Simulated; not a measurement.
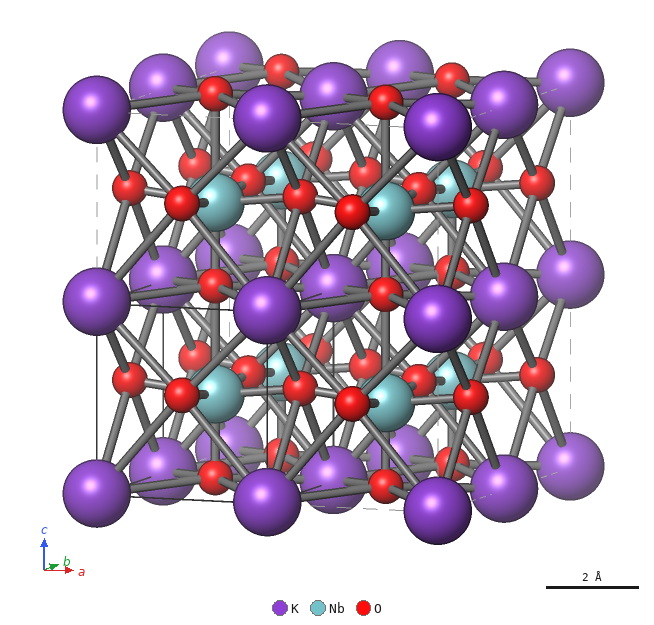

Shown here is a ball-and-stick view of the crystal, taken slightly off an axis. One conventional unit cell is drawn solid; the view covers 2×2×2 cells.

KNbO$_{3}$, space group P4mm (No. 99), a = 3.99 Å, b = 3.99 Å, c = 4.22 Å, α = 90.00°, β = 90.00°, γ = 90.00°.

Computational set-up: DFT PBE, scalar-relativistic, plane waves, PAW, wavefunction cutoff 420 eV, an 8×8×8 sampling of the Brillouin zone, Gaussian smearing of 0.02 eV, no spin polarisation.

Question: Metal or not?

Answer: A semiconductor at this level, with a gap of 1.60 eV on the k-mesh (the true edges may lie between mesh points, so the gap can be somewhat smaller).

Origin of the cell: a structure as deposited in the Crystallography Open Database. Earlier steps of the study may have refined or changed the cell and positions. It was the input of a calculation with the program.

The run behind this (5 atoms in its input, 2 SCF iterations) took 14 s of wall time on one thread of Arm Neoverse V1. The host was shared, so the time is rough. The program was a development build.
